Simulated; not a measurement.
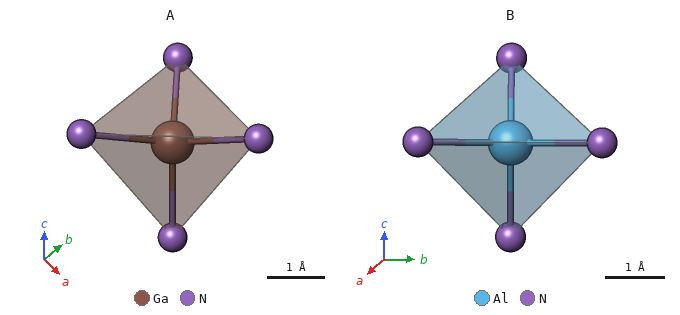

Coordination polyhedra in AlGaN₂ (P3m1). The shape measure S (0 to 100) is the computed least-squares distance from an ideal polyhedron; S = 0 means ideal. Geometry: the structure of a calculation's input, shown in its standard cell.

> Name each polyhedron.

A. GaN4: an essentially ideal tetrahedron (coordination number 4, S = 0.01; next best see-saw, S = 9.6); mean bond 1.94 Å.
B. AlN4: an essentially ideal tetrahedron (coordination number 4, S = 0.05; next best see-saw, S = 9.3); mean bond 1.90 Å.

The PBEsol single point behind this (16 atoms in its input) took 3 s of wall time on 4 threads (processor not recorded). The program was a development build.
